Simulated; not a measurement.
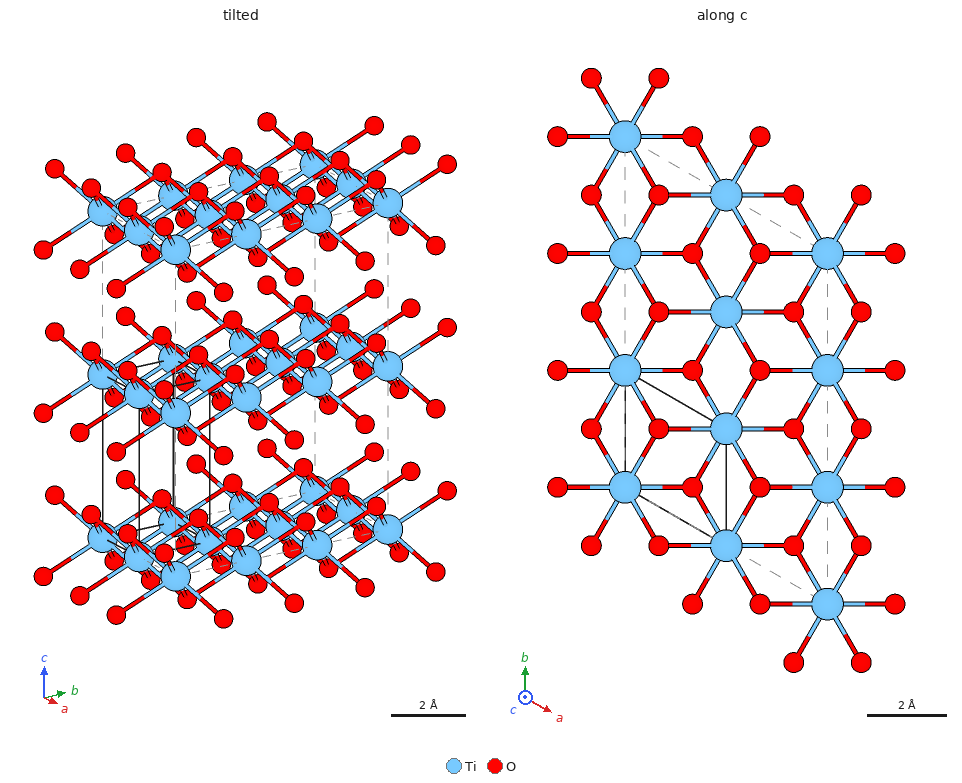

The image is a ball-and-stick drawing of a crystal, viewed slightly off an axis and along the c axis. The structure is repeated 2×3×2 times; solid lines mark one conventional unit cell. Some neighbours outside the box are added.

TiO2, space group P-3m1 (No. 164), a = 2.97 Å, b = 2.97 Å, c = 4.53 Å, α = 90.00°, β = 90.00°, γ = 120.00°.

Theory: DFT PBE+D3(BJ), scalar-relativistic, plane waves, PAW. Numerical settings: a 420 eV plane-wave basis, k-points about 0.27 Å⁻¹ apart, Gaussian smearing of 0.02 eV, no spin polarisation.

Question: Classify it as metallic or gapped, with the value.

Answer: A semiconductor at this level, with a gap of 2.51 eV on the k-mesh (the true edges may lie between mesh points, so the gap can be somewhat smaller).

It goes back to a structure as deposited in the Crystallography Open Database, with elements exchanged, so it need not be a known form of the compound. The geometry was optimised with DFT PBE+D3(BJ), scalar-relativistic, plane waves, PAW.

Cost: the PBE+D3(BJ) cell relaxation behind this (3 atoms in its input) took 12 s of wall time on one thread (processor not recorded). The program was a development build.
